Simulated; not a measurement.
# Ti (Im-3m): convergence with wavefunction cutoff

Aim: find how far wavefunction cutoff must go before the results for Ti settle, at PBE. This setting moves, with any that are tied to it; all else stays.

Program: an electronic-structure code. These are calculated values, not measurements. Logs are shortened: lines on timing, memory, paths and dates and some standing lists are left out, and cuts for length are marked.

## 1. The structure

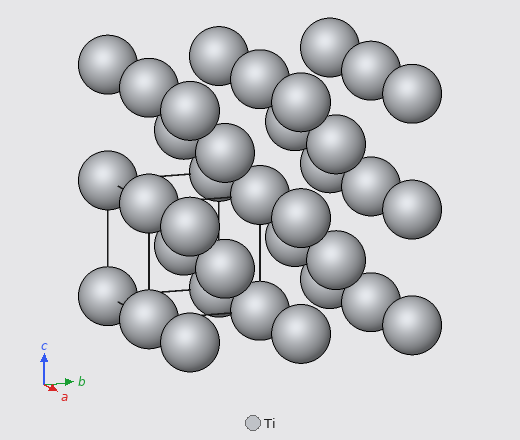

The structure, seen slightly off an axis (titanium light grey).

This isn't the form of Ti at room conditions, which is hcp.

## 2. With wavefunction cutoff 400 eV

input.yaml reads:

```yaml
crystal:
  lattice:
    - [-1.641, 1.641, 1.641]
    - [1.641, -1.641, 1.641]
    - [1.641, 1.641, -1.641]
  atoms:
    - { symbol: Ti, position: [0.0, 0.0, 0.0] }
hamiltonian:
  xc: pbe
  pseudopotentials: { kind: nc }
kpoints:
  mp_grid: { grid: [10, 10, 10] }
scf:
  occupations: { method: fermi_dirac, width: 0.1 }
output:
  forces: true
  stress: true
  eigenvalues: true
basis:
  ecutwfc: "400 eV"
```

Potentials or basis: NC.

Command:

```console
dft run input.yaml --threads 2 --pin off --max-ram 5632MiB --backend cpu --events-out ev --progress --plain --runs-dir out
```

It took 0.71 s on 2 threads of Intel Xeon at 2.50GHz (Skylake/Cascade Lake), shared host; peak memory 0.22 GiB.

What came out:

```
Free energy            : -1606.1602 eV
Pressure               : 6.2 GPa
Band gap on the k mesh : none (metal or under the smearing width)
```

## 3. With wavefunction cutoff 500 eV

input.yaml, as its differences from that of step 2:

```diff
@@ -19,2 +19,2 @@
 basis:
-  ecutwfc: "400 eV"
+  ecutwfc: "500 eV"
```

Potentials or basis: NC.

Command:

```console
dft run input.yaml --threads 2 --pin off --max-ram 5632MiB --backend cpu --events-out ev --progress --plain --runs-dir out
```

Wall time 0.84 s (2 threads of Intel Xeon at 2.50GHz (Skylake/Cascade Lake), shared host); peak memory 0.23 GiB.

What came out:

```
Free energy            : -1612.0747 eV
Pressure               : 10.2 GPa
Band gap on the k mesh : none (metal or under the smearing width)
```

## 4. With wavefunction cutoff 600 eV

input.yaml, as its differences from that of step 3:

```diff
@@ -19,2 +19,2 @@
 basis:
-  ecutwfc: "500 eV"
+  ecutwfc: "600 eV"
```

Command:

```console
dft run input.yaml --threads 2 --pin off --max-ram 5632MiB --backend cpu --events-out ev --progress --plain --runs-dir out
```

Wall time 1 s (2 threads of Intel Xeon at 2.50GHz (Skylake/Cascade Lake), shared host); peak memory 0.24 GiB.

Results:

```yaml
Free_energy: -1615.5166 eV
Pressure: -3.1 GPa
Band_gap_on_the_k_mesh: none (metal or under the smearing width)
```

## 5. With wavefunction cutoff 700 eV

input.yaml, as its differences from that of step 4:

```diff
@@ -19,2 +19,2 @@
 basis:
-  ecutwfc: "600 eV"
+  ecutwfc: "700 eV"
```

Command:

```console
dft run input.yaml --threads 2 --pin off --max-ram 5632MiB --backend cpu --events-out ev --progress --plain --runs-dir out
```

It took 1.2 s on 2 threads of Intel Xeon at 2.50GHz (Skylake/Cascade Lake), shared host; peak memory 0.24 GiB.

What came out:

```
Free energy            : -1617.2381 eV
Pressure               : 1.4 GPa
Band gap on the k mesh : none (metal or under the smearing width)
```

## 6. With wavefunction cutoff 850 eV

input.yaml, as its differences from that of step 5:

```diff
@@ -19,2 +19,2 @@
 basis:
-  ecutwfc: "700 eV"
+  ecutwfc: "850 eV"
```

Potentials or basis: NC.

Command:

```console
dft run input.yaml --threads 2 --pin off --max-ram 5632MiB --backend cpu --events-out ev --progress --plain --runs-dir out
```

It took 1.2 s on 2 threads of Intel Xeon at 2.50GHz (Skylake/Cascade Lake), shared host; peak memory 0.25 GiB.

Results (log left out):

- Free energy: -1618.1280 eV
- Pressure: -2.5 GPa
- Band gap on the k mesh: none (metal or under the smearing width)

## 7. With wavefunction cutoff 1000 eV

input.yaml, as its differences from that of step 6:

```diff
@@ -19,2 +19,2 @@
 basis:
-  ecutwfc: "850 eV"
+  ecutwfc: "1000 eV"
```

Command:

```console
dft run input.yaml --threads 2 --pin off --max-ram 5632MiB --backend cpu --events-out ev --progress --plain --runs-dir out
```

It took 1.5 s on 2 threads of Intel Xeon at 2.50GHz (Skylake/Cascade Lake), shared host; peak memory 0.27 GiB.

Results (log left out):

| Quantity | Value |
| --- | --- |
| Free energy | -1618.2461 eV |
| Pressure | -2.0 GPa |
| Band gap on the k mesh | none (metal or under the smearing width) |

## 8. With wavefunction cutoff 1200 eV

input.yaml, as its differences from that of step 7:

```diff
@@ -19,2 +19,2 @@
 basis:
-  ecutwfc: "1000 eV"
+  ecutwfc: "1200 eV"
```

Command:

```console
dft run input.yaml --threads 2 --pin off --max-ram 5632MiB --backend cpu --events-out ev --progress --plain --runs-dir out
```

It took 2.2 s on 2 threads of Intel Xeon at 2.50GHz (Skylake/Cascade Lake), shared host; peak memory 0.29 GiB.

It converged, with:

```
Free energy            : -1618.2529 eV
Pressure               : -2.0 GPa
Band gap on the k mesh : none (metal or under the smearing width)
```

## 9. With wavefunction cutoff 1400 eV

input.yaml, as its differences from that of step 8:

```diff
@@ -19,2 +19,2 @@
 basis:
-  ecutwfc: "1200 eV"
+  ecutwfc: "1400 eV"
```

Potentials or basis: NC.

Command:

```console
dft run input.yaml --threads 2 --pin off --max-ram 5632MiB --backend cpu --events-out ev --progress --plain --runs-dir out
```

Run time: 2.3 s. Hardware: 2 threads of Intel Xeon at 2.50GHz (Skylake/Cascade Lake), shared host; peak memory 0.3 GiB.

The run converged. Its results:

```
Free energy            : -1618.2531 eV
Pressure               : -2.0 GPa
Band gap on the k mesh : none (metal or under the smearing width)
```

## 10. With wavefunction cutoff 1700 eV

input.yaml, as its differences from that of step 9:

```diff
@@ -19,2 +19,2 @@
 basis:
-  ecutwfc: "1400 eV"
+  ecutwfc: "1700 eV"
```

Potentials or basis: NC.

Command:

```console
dft run input.yaml --threads 2 --pin off --max-ram 5632MiB --backend cpu --events-out ev --progress --plain --runs-dir out
```

What it wrote:

```text
Warning: RAYON_NUM_THREADS=2 ignored (pool sized by the plan → 2); use --threads N
Engine: dft, x86_64-unknown-linux-gnu
Pseudopotentials: kind: nc
Pseudopotential: Ti, nc, valence charge 12, recommended cutoff 1155 eV (normal), Ti.nc.paw
Functional definition: PBE
  parameter kappa = 0.804
  parameter beta = 0.06672455060314922
  exchange = pbe_x(kappa = kappa, mu = beta*pi^2/3)
  correlation = pbe_c(beta = beta)
Crystal: 1 atoms, lattice volume = 17.676 Å³
Basis set: ecut = 1700 eV, 2779 PW (Γ), exchange–correlation on 80×80×80 points (8 copies of the dense FFT grid, shifted against one another)
Bands: 10, of which v1, the nominal top of the filled ones, is band 6 counted from 1 (5 counted from 0)
Symmetry: 48 space group operations
Space group: Im-3m (ITA 229), of the structure as read, at distance tolerance 2.6e-5 Å
k-points: 47 of 1000
Non-local potential: Ti, projectors of the file, l = 0: 2, l = 1: 2, l = 2: 2
Initial density: superposition of atomic densities (chi_scale 0.1, normalization cell)
Initial wavefunctions: pseudopotential atomic-orbital guess
Functional: x = pbe(κ = 0.804, μ = 0.2195149727645171), c = pbe(β = 0.06672455060314922)
SCF iter   1: F=—  HF=-1618.417079 eV  |F-HF|=—  |Δ(HF+E_count)|=         —  Δρ=5.34e-2  dr2=5.45e-1  ethr=3.10e-3  ⟨swp⟩=6.3  Hψ=3264  notcnv=0
preconditioner: auto → none  [metal: Δε(μ)=0.027 eV  Ē_g=4.416 eV  σ=0.100 eV  W_gap=0.07  n_scr=0 (ndim 8)  ℏωp=17.7 eV  f_vac=0.000  D(μ)=2.25/eV (n_scr^D=42)]
SCF iter   2: F=—  HF=-1618.268893 eV  |F-HF|=—  |Δ(HF+E_count)|=   1.48e-1  Δρ=2.15e-2  dr2=4.91e-2  ethr=3.10e-3  ⟨swp⟩=4.1  Hψ=1461  notcnv=0
SCF iter   3: F=—  HF=-1618.253295 eV  |F-HF|=—  |Δ(HF+E_count)|=   1.56e-2  Δρ=4.72e-3  dr2=2.04e-3  ethr=4.09e-4  ⟨swp⟩=3.9  Hψ=1105  notcnv=0
SCF iter   4: F=—  HF=-1618.253260 eV  |F-HF|=—  |Δ(HF+E_count)|=   3.46e-5  Δρ=8.20e-4  dr2=5.79e-5  ethr=1.70e-5  ⟨swp⟩=2.5  Hψ=650  notcnv=0
SCF iter   5: F=—  HF=-1618.253250 eV  |F-HF|=—  |Δ(HF+E_count)|=   1.07e-5  Δρ=8.54e-5  dr2=1.14e-6  ethr=4.83e-7  ⟨swp⟩=3.5  Hψ=941  notcnv=0
SCF iter   6: F=-1618.253249 eV  HF=-1618.253249 eV  |F-HF|=7.54e-9  |Δ(HF+E_count)|=   3.17e-7  Δρ=1.20e-5  dr2=1.26e-8  ethr=8.33e-10  ⟨swp⟩=9.5  Hψ=2786  notcnv=0
SCF 1 converged in 6 iterations: F = -1618.253249 eV  dr2 = 1.26e-8
SCF converged after 6 iterations
Free energy (F): -1618.253249 eV
Harris-Foulkes:  -1618.253249 eV  (|F-HF|=7.54e-9)
Internal energy: -1618.174724 eV  (E = F + TS)
E sigma→0 (E₀):  -1618.213986 eV
Entropy (-TS):   -0.078526 eV (-78.526 meV/atom)
Fermi energy:    12.850793 eV
--- Per-component energies (eV) ---
  E_band       = -160.348804
  E_kinetic    = 650.253652
  E_local      = -1224.829134  (includes V_loc(G=0)·N_el)
  E_nonlocal   = 8.083275
  E_hartree    = 335.896347
  E_xc         = -237.955358
  E_vxc        = -265.652646  (∫ρ·V_xc dr)
  E_ewald      = -1149.623506
  E_smearing   = -0.078526  (= −TS)
  E_closure    = 0.000000  (closes the sum)
  Σ components = -1618.253249   (vs F -1618.253249, Δ=0.00e0)
--- Forces (eV/Å), atoms counted from 1 ---
  atom   1  Ti     0.00000000     0.00000000    -0.00000000
  max |Σ_I F_I| component: 1.98e-32 eV/Å
--- Stress (GPa, compression-positive) ---
       -1.988176      -0.000000      -0.000000
        0.000000      -1.988176       0.000000
        0.000000      -0.000000      -1.988176
  P = ⅓ Tr σ = -1.9882 GPa (-19.882 kbar)
--- Band table (eV; the first three rows and the last of 47) ---
  k-point 0: bands = ["-43.6864", "-19.5782", "-19.5782", "-19.5782", "6.9573", "13.8310", "13.8310", "13.8310", "15.5554", "15.5554"]
  k-point 1: bands = ["-43.6747", "-19.6413", "-19.5977", "-19.5785", "7.2900", "13.6825", "13.7794", "14.0723", "15.3980", "15.5656"]
  k-point 2: bands = ["-43.6441", "-19.8042", "-19.6486", "-19.5795", "8.2091", "13.3160", "13.5056", "14.7498", "15.2412", "15.6115"]
  k-point 46: bands = ["-43.4766", "-20.0170", "-20.0170", "-20.0170", "10.8036", "10.8036", "16.6998", "16.6998", "16.6998", "21.0752"]
```

It took 2.6 s on 2 threads of Intel Xeon at 2.50GHz (Skylake/Cascade Lake), shared host; peak memory 0.34 GiB.

What came out:

* Free energy: -1618.2532 eV
* Pressure: -2.0 GPa
* Band gap on the k mesh: none (metal or under the smearing width)

## 11. Result

| wavefunction cutoff | energy less the tightest run, at zero smearing (meV/atom) | pressure (GPa) | SCF cycles | CPU time (s) | peak memory (GiB) |
| --- | --- | --- | --- | --- | --- |
| 400 eV | 12076.39 | 6.24 | 7 | 1.2 | 0.22 |
| 500 eV | 6170.74 | 10.18 | 7 | 1.4 | 0.23 |
| 600 eV | 2734.82 | -3.15 | 7 | 1.7 | 0.24 |
| 700 eV | 1014.28 | 1.45 | 6 | 2.1 | 0.24 |
| 850 eV | 125.16 | -2.53 | 6 | 2.2 | 0.25 |
| 1000 eV | 7.11 | -1.95 | 6 | 2.6 | 0.27 |
| 1200 eV | 0.35 | -1.99 | 6 | 3.9 | 0.29 |
| 1400 eV | 0.17 | -1.99 | 6 | 4.2 | 0.3 |
| 1700 eV | 0.00 | -1.99 | 6 | 5 | 0.34 |

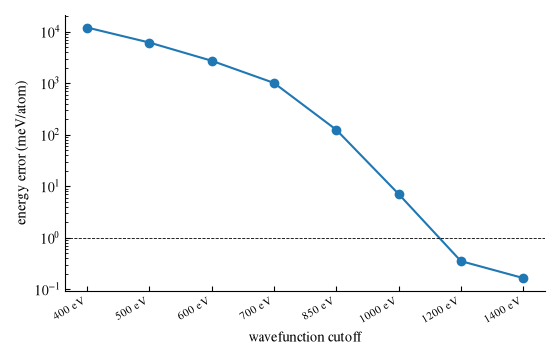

Size of the energy error against the tightest run, which is left out; errors under 0.01 meV/atom are drawn at 0.01, and the dashed line marks 1 meV/atom.

Against the tightest run, the energy stays within 1 meV/atom from 1200 eV on; the pressure stays within 0.1 GPa from 1000 eV on. The tightest run that finished is the yardstick and may itself not be fully converged.
